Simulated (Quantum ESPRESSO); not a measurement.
**Run report: NiTe$_{2}$, band-structure run (part 1 of 3)**

System: NiTe$_{2}$ (P-3m1, 3 atoms in the cell).
Method: Kohn-Sham DFT of a periodic cell, LDA, GBRV 1.5 LDA, spin-polarised (Quantum ESPRESSO 7.5).

The structure derives from an entry of the Crystallography Open Database.

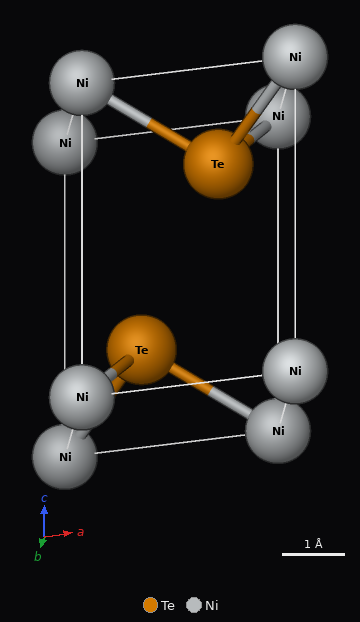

Figure 1. The structure (ball-and-stick view of the cell of the calculation, seen at an oblique angle). An atom can appear more than once, as a periodic image.

**Key numbers**

| quantity | value |
| --- | --- |
| outcome | converged |
| space group (tolerance 0.01 Å) | P-3m1 (164) |
| electrons treated | 30 |
| free energy | −5392.3404 eV |
| Fermi energy | 9.137 eV |
| gap on the k-point mesh | none (metallic) |
| net moment of the cell | 0.00 μB |
| integrated absolute moment | 0.00 μB |
| pressure | −4.32 GPa |
| largest force (length of the vector) | 0.210 eV/Å |
| hardware | 2 threads of Intel Xeon @ 2.50GHz (Skylake/Cascade Lake), 189 GiB of memory available, shared host |
| wall time | 3.8 min (CPU time 7.6 min) |
| peak memory | 0.4 GiB |

**Notes**

Further notes kept with the run: eigenvalues not converged.

**Input**
```
&CONTROL
  calculation = 'scf'
  prefix = 'pwscf'
  outdir = './tmp'
  pseudo_dir = './pseudo'
  tprnfor = .true.
  tstress = .true.
  disk_io = 'low'
/
&SYSTEM
  ibrav = 0
  celldm(1) = 8
  nat = 3
  ntyp = 2
  ecutwfc = 45
  ecutrho = 360
  nbnd = 25
  occupations = 'smearing'
  smearing = 'fd'
  degauss = 0.00367493
  nspin = 2
  starting_magnetization(1) = 0
  starting_magnetization(2) = 0.0556
/
&ELECTRONS
  conv_thr = 6d-10
  electron_maxstep = 120
  mixing_beta = 0.3
/
ATOMIC_SPECIES
Te   127.6000 te_lda_v1.uspp.F.UPF
Ni    58.6934 ni_lda_v1.4.uspp.F.UPF
CELL_PARAMETERS alat
  0.9120290708975   0.0000000000000   0.0000000000000
 -0.4560145354488   0.7898403443844   0.0000000000000
  0.0000000000000   0.0000000000000   1.2512349102678
ATOMIC_POSITIONS crystal
Te     0.6666666667    0.3333333333    0.7500000000
Te     0.3333333333    0.6666666667    0.2500000000
Ni     0.0000000000    0.0000000000    0.0000000000
K_POINTS automatic
8 8 5 0 0 0
```

**File bands.in**
```
&CONTROL
  calculation = 'bands'
  prefix = 'pwscf'
  outdir = './tmp'
  pseudo_dir = './pseudo'
  disk_io = 'low'
  verbosity = 'high'
/
&SYSTEM
  ibrav = 0
  celldm(1) = 8
  nat = 3
  ntyp = 2
  ecutwfc = 45
  ecutrho = 360
  nbnd = 25
  occupations = 'smearing'
  smearing = 'fd'
  degauss = 0.00367493
  nspin = 2
  starting_magnetization(1) = 0
  starting_magnetization(2) = 0.0556
/
&ELECTRONS
  conv_thr = 1d-08
  electron_maxstep = 120
  mixing_beta = 0.3
  diago_full_acc = .true.
  startingwfc = 'random'
/
ATOMIC_SPECIES
Te   127.6000 te_lda_v1.uspp.F.UPF
Ni    58.6934 ni_lda_v1.4.uspp.F.UPF
CELL_PARAMETERS alat
  0.9120290708975   0.0000000000000   0.0000000000000
 -0.4560145354488   0.7898403443844   0.0000000000000
  0.0000000000000   0.0000000000000   1.2512349102678
ATOMIC_POSITIONS crystal
Te     0.6666666667    0.3333333333    0.7500000000
Te     0.3333333333    0.6666666667    0.2500000000
Ni     0.0000000000    0.0000000000    0.0000000000
K_POINTS crystal
60
 0.0000000000  0.0000000000  0.0000000000 1
 0.0714285714  0.0000000000  0.0000000000 1
 0.1428571429  0.0000000000  0.0000000000 1
 0.2142857143  0.0000000000  0.0000000000 1
 0.2857142857  0.0000000000  0.0000000000 1
 0.3571428571  0.0000000000  0.0000000000 1
 0.4285714286  0.0000000000  0.0000000000 1
 0.5000000000  0.0000000000  0.0000000000 1
 0.4583333333  0.0833333333  0.0000000000 1
 0.4166666667  0.1666666667  0.0000000000 1
 0.3750000000  0.2500000000  0.0000000000 1
 0.3333333333  0.3333333333  0.0000000000 1
 0.2962962963  0.2962962963  0.0000000000 1
 0.2592592593  0.2592592593  0.0000000000 1
 0.2222222222  0.2222222222  0.0000000000 1
 0.1851851852  0.1851851852  0.0000000000 1
 0.1481481481  0.1481481481  0.0000000000 1
 0.1111111111  0.1111111111  0.0000000000 1
 0.0740740741  0.0740740741  0.0000000000 1
 0.0370370370  0.0370370370  0.0000000000 1
 0.0000000000  0.0000000000  0.0000000000 1
 0.0000000000  0.0000000000  0.1250000000 1
 0.0000000000  0.0000000000  0.2500000000 1
 0.0000000000  0.0000000000  0.3750000000 1
 0.0000000000  0.0000000000  0.5000000000 1
 0.0625000000  0.0000000000  0.5000000000 1
 0.1250000000  0.0000000000  0.5000000000 1
 0.1875000000  0.0000000000  0.5000000000 1
 0.2500000000  0.0000000000  0.5000000000 1
 0.3125000000  0.0000000000  0.5000000000 1
 0.3750000000  0.0000000000  0.5000000000 1
 0.4375000000  0.0000000000  0.5000000000 1
 0.5000000000  0.0000000000  0.5000000000 1
 0.4583333333  0.0833333333  0.5000000000 1
 0.4166666667  0.1666666667  0.5000000000 1
 0.3750000000  0.2500000000  0.5000000000 1
 0.3333333333  0.3333333333  0.5000000000 1
 0.3000000000  0.3000000000  0.5000000000 1
 0.2666666667  0.2666666667  0.5000000000 1
 0.2333333333  0.2333333333  0.5000000000 1
 0.2000000000  0.2000000000  0.5000000000 1
 0.1666666667  0.1666666667  0.5000000000 1
 0.1333333333  0.1333333333  0.5000000000 1
 0.1000000000  0.1000000000  0.5000000000 1
 0.0666666667  0.0666666667  0.5000000000 1
 0.0333333333  0.0333333333  0.5000000000 1
 0.0000000000  0.0000000000  0.5000000000 1
 0.5000000000  0.0000000000  0.5000000000 1
 0.5000000000  0.0000000000  0.4000000000 1
 0.5000000000  0.0000000000  0.3000000000 1
 0.5000000000  0.0000000000  0.2000000000 1
 0.5000000000  0.0000000000  0.1000000000 1
 0.5000000000  0.0000000000  0.0000000000 1
 0.3333333333  0.3333333333  0.0000000000 1
 0.3333333333  0.3333333333  0.0833333333 1
 0.3333333333  0.3333333333  0.1666666667 1
 0.3333333333  0.3333333333  0.2500000000 1
 0.3333333333  0.3333333333  0.3333333333 1
 0.3333333333  0.3333333333  0.4166666667 1
 0.3333333333  0.3333333333  0.5000000000 1
```

Command:
```bash
OMP_NUM_THREADS=1 mpirun -n 2 pw.x -nk 2 -in pw.in > pw.out
OMP_NUM_THREADS=1 mpirun -n 2 pw.x -nk 2 -in bands.in > bands.out
```

**Log**
```
This program is part of the open-source Quantum ESPRESSO suite
     for quantum simulation of materials; please cite
         "P. Giannozzi et al., J. Phys.:Condens. Matter 21 395502 (2009);
         "P. Giannozzi et al., J. Phys.:Condens. Matter 29 465901 (2017);
         "P. Giannozzi et al., J. Chem. Phys. 152 154105 (2020);
          URL
     in publications or presentations arising from this work. More details at

     Message from routine setup:
     using ibrav=0 with symmetry is DISCOURAGED, use correct ibrav instead

     K-points division:     npool     =       2
     Subspace diagonalization in iterative solution of the eigenvalue problem:
     a serial algorithm will be used

     G-vector sticks info
     --------------------
     sticks:   dense  smooth     PW     G-vecs:    dense   smooth      PW
     Sum        1333     661    199                53221    18895    3101

     Using Slab Decomposition

     bravais-lattice index     =            0
     lattice parameter (alat)  =       8.0000  a.u.
     unit-cell volume          =     461.4842 (a.u.)^3
     number of atoms/cell      =            3
     number of atomic types    =            2
     number of electrons       =        30.00
     number of Kohn-Sham states=           25
     kinetic-energy cutoff     =      45.0000  Ry
     charge density cutoff     =     360.0000  Ry
     scf convergence threshold =      6.0E-10
     mixing beta               =       0.3000
     number of iterations used =            8  plain     mixing
     Exchange-correlation=  SLA  PZ   NOGX NOGC
                           (   1   1   0   0   0   0   0)

     celldm(1)=   8.000000  celldm(2)=   0.000000  celldm(3)=   0.000000
     celldm(4)=   0.000000  celldm(5)=   0.000000  celldm(6)=   0.000000

     crystal axes: (cart. coord. in units of alat)
               a(1) = (   0.912029   0.000000   0.000000 )
               a(2) = (  -0.456015   0.789840   0.000000 )
               a(3) = (   0.000000   0.000000   1.251235 )

     reciprocal axes: (cart. coord. in units 2 pi/alat)
               b(1) = (  1.096456  0.633039 -0.000000 )
               b(2) = (  0.000000  1.266079  0.000000 )
               b(3) = (  0.000000 -0.000000  0.799210 )

     PseudoPot. # 1 for Te read from file:
     te_lda_v1.uspp.F.UPF
     Pseudo is Ultrasoft + core correction, Zval =  6.0
     Generated by new atomic code, or converted to UPF format
     Using radial grid of  891 points,  5 beta functions with:
                l(1) =   0
                l(2) =   0
                l(3) =   1
                l(4) =   1
                l(5) =   2
     Q(r) pseudized with  6 coefficients,  rinner =    1.800   1.800   1.800
                                                       1.800   1.800

     PseudoPot. # 2 for Ni read from file:
     ni_lda_v1.4.uspp.F.UPF
     Pseudo is Ultrasoft + core correction, Zval = 18.0
     Generated by new atomic code, or converted to UPF format
     Using radial grid of  865 points,  6 beta functions with:
                l(1) =   0
                l(2) =   0
                l(3) =   1
                l(4) =   1
                l(5) =   2
                l(6) =   2
     Q(r) pseudized with 10 coefficients,  rinner =    0.980   0.980   0.980
                                                       0.980   0.980

     atomic species   valence    mass     pseudopotential
     Te                6.00   127.60000     Te( 1.00)
     Ni               18.00    58.69340     Ni( 1.00)

     Starting magnetic structure
     atomic species   magnetization
     Te              0.000
     Ni              0.056

     12 Sym. Ops., with inversion, found

   Cartesian axes

     site n.     atom                  positions (alat units)
         1        Te     tau(   1) = (   0.4560145   0.2632801   0.9384262  )
         2        Te     tau(   2) = (  -0.0000000   0.5265602   0.3128087  )
         3        Ni     tau(   3) = (   0.0000000   0.0000000   0.0000000  )

     number of k points=    40  Fermi-Dirac smearing, width (Ry)=  0.0037
                       cart. coord. in units 2pi/alat
        k(    1) = (   0.0000000   0.0000000   0.0000000), wk =   0.0031250
        k(    2) = (   0.0000000   0.0000000   0.1598421), wk =   0.0062500
        k(    3) = (   0.0000000   0.0000000   0.3196842), wk =   0.0062500
        k(    4) = (   0.0000000   0.1582598   0.0000000), wk =   0.0187500
        k(    5) = (   0.0000000   0.1582598   0.1598421), wk =   0.0187500
        k(    6) = (   0.0000000   0.1582598   0.3196842), wk =   0.0187500
        k(    7) = (   0.0000000   0.3165197   0.0000000), wk =   0.0187500
        k(    8) = (   0.0000000   0.3165197   0.1598421), wk =   0.0187500
        k(    9) = (   0.0000000   0.3165197   0.3196842), wk =   0.0187500
        k(   10) = (   0.0000000   0.4747795   0.0000000), wk =   0.0187500
        k(   11) = (   0.0000000   0.4747795   0.1598421), wk =   0.0187500
        k(   12) = (   0.0000000   0.4747795   0.3196842), wk =   0.0187500
        k(   13) = (   0.0000000  -0.6330393   0.0000000), wk =   0.0093750
        k(   14) = (   0.0000000  -0.6330393   0.1598421), wk =   0.0187500
        k(   15) = (   0.0000000  -0.6330393   0.3196842), wk =   0.0187500
        k(   16) = (   0.1370570   0.2373897   0.0000000), wk =   0.0187500
        k(   17) = (   0.1370570   0.2373897   0.1598421), wk =   0.0375000
        k(   18) = (   0.1370570   0.2373897   0.3196842), wk =   0.0375000
        k(   19) = (   0.1370570   0.3956496   0.0000000), wk =   0.0375000
        k(   20) = (   0.1370570   0.3956496   0.1598421), wk =   0.0375000
        k(   21) = (   0.1370570   0.3956496   0.3196842), wk =   0.0375000
        k(   22) = (   0.1370570   0.5539094   0.0000000), wk =   0.0375000
        k(   23) = (   0.1370570   0.5539094   0.1598421), wk =   0.0375000
        k(   24) = (   0.1370570   0.5539094   0.3196842), wk =   0.0375000
        k(   25) = (   0.2741141   0.4747795   0.0000000), wk =   0.0187500
        k(   26) = (   0.2741141   0.4747795   0.1598421), wk =   0.0375000
        k(   27) = (   0.2741141   0.4747795   0.3196842), wk =   0.0375000
        k(   28) = (   0.2741141   0.6330393   0.0000000), wk =   0.0187500
        k(   29) = (   0.2741141   0.6330393   0.1598421), wk =   0.0375000
        k(   30) = (   0.2741141   0.6330393   0.3196842), wk =   0.0375000
        k(   31) = (   0.0000000   0.1582598  -0.1598421), wk =   0.0187500
        k(   32) = (   0.0000000   0.1582598  -0.3196842), wk =   0.0187500
        k(   33) = (   0.0000000   0.3165197  -0.1598421), wk =   0.0187500
        k(   34) = (   0.0000000   0.3165197  -0.3196842), wk =   0.0187500
        k(   35) = (   0.0000000   0.4747795  -0.1598421), wk =   0.0187500
        k(   36) = (   0.0000000   0.4747795  -0.3196842), wk =   0.0187500
        k(   37) = (  -0.1370570   0.3956496  -0.1598421), wk =   0.0375000
        k(   38) = (  -0.1370570   0.3956496  -0.3196842), wk =   0.0375000
        k(   39) = (  -0.1370570   0.5539094  -0.1598421), wk =   0.0375000
        k(   40) = (  -0.1370570   0.5539094  -0.3196842), wk =   0.0375000

     Dense  grid:    53221 G-vectors     FFT dimensions: (  45,  45,  64)

     Smooth grid:    18895 G-vectors     FFT dimensions: (  32,  32,  45)

     Generating pointlists ...
     new r_m :   0.2526 (alat units)  2.0211 (a.u.) for type    1
     new r_m :   0.2526 (alat units)  2.0211 (a.u.) for type    2

     Initial potential from superposition of free atoms

     starting charge      27.9996, renormalised to      30.0000
     Starting wfcs are   21 randomized atomic wfcs +    4 random wfcs

     Self-consistent Calculation

     iteration #  1     ecut=    45.00 Ry     beta= 0.30
     Davidson diagonalization with overlap
     ethr =  1.00E-02,  avg # of iterations =  6.8

     total energy              =    -379.26250026 Ry
     estimated scf accuracy    <      46.02736257 Ry

     total magnetization       =     0.23 Bohr mag/cell
     absolute magnetization    =     0.24 Bohr mag/cell

     iteration #  2     ecut=    45.00 Ry     beta= 0.30
     Davidson diagonalization with overlap
     ethr =  1.00E-02,  avg # of iterations =  3.0

     total energy              =    -396.40689671 Ry
     estimated scf accuracy    <      26.98240140 Ry

     total magnetization       =     0.01 Bohr mag/cell
     absolute magnetization    =     0.06 Bohr mag/cell

     iteration #  3     ecut=    45.00 Ry     beta= 0.30
     Davidson diagonalization with overlap
     ethr =  1.00E-02,  avg # of iterations =  2.0

     total energy              =    -395.50232400 Ry
     estimated scf accuracy    <       6.61689342 Ry

     total magnetization       =     0.02 Bohr mag/cell
     absolute magnetization    =     0.05 Bohr mag/cell

     iteration #  4     ecut=    45.00 Ry     beta= 0.30
     Davidson diagonalization with overlap
     ethr =  1.00E-02,  avg # of iterations =  2.0

     total energy              =    -396.42432608 Ry
     estimated scf accuracy    <       0.39849914 Ry

     total magnetization       =     0.21 Bohr mag/cell
     absolute magnetization    =     0.28 Bohr mag/cell

     iteration #  5     ecut=    45.00 Ry     beta= 0.30
     Davidson diagonalization with overlap
     ethr =  1.33E-03,  avg # of iterations =  1.9

     total energy              =    -396.25606148 Ry
     estimated scf accuracy    <       0.55408131 Ry

     total magnetization       =     0.21 Bohr mag/cell
     absolute magnetization    =     0.29 Bohr mag/cell

     iteration #  6     ecut=    45.00 Ry     beta= 0.30
     Davidson diagonalization with overlap
     ethr =  1.33E-03,  avg # of iterations =  2.0

     total energy              =    -396.31089917 Ry
     estimated scf accuracy    <       0.14611572 Ry

     total magnetization       =     0.10 Bohr mag/cell
     absolute magnetization    =     0.13 Bohr mag/cell

     iteration #  7     ecut=    45.00 Ry     beta= 0.30
     Davidson diagonalization with overlap
     ethr =  4.87E-04,  avg # of iterations =  1.9

     total energy              =    -396.32943968 Ry
     estimated scf accuracy    <       0.01457124 Ry

     total magnetization       =     0.13 Bohr mag/cell
     absolute magnetization    =     0.16 Bohr mag/cell

     iteration #  8     ecut=    45.00 Ry     beta= 0.30
     Davidson diagonalization with overlap
     ethr =  4.86E-05,  avg # of iterations =  4.5

     total energy              =    -396.32957331 Ry
     estimated scf accuracy    <       0.00389287 Ry

     total magnetization       =     0.11 Bohr mag/cell
     absolute magnetization    =     0.13 Bohr mag/cell

     iteration #  9     ecut=    45.00 Ry     beta= 0.30
     Davidson diagonalization with overlap
     ethr =  1.30E-05,  avg # of iterations =  2.7

     total energy              =    -396.32957270 Ry
     estimated scf accuracy    <       0.00090151 Ry

     total magnetization       =     0.06 Bohr mag/cell
     absolute magnetization    =     0.07 Bohr mag/cell

     iteration # 10     ecut=    45.00 Ry     beta= 0.30
     Davidson diagonalization with overlap
     ethr =  3.01E-06,  avg # of iterations =  2.7

     total energy              =    -396.32945812 Ry
     estimated scf accuracy    <       0.00631936 Ry

     total magnetization       =     0.03 Bohr mag/cell
     absolute magnetization    =     0.04 Bohr mag/cell
```
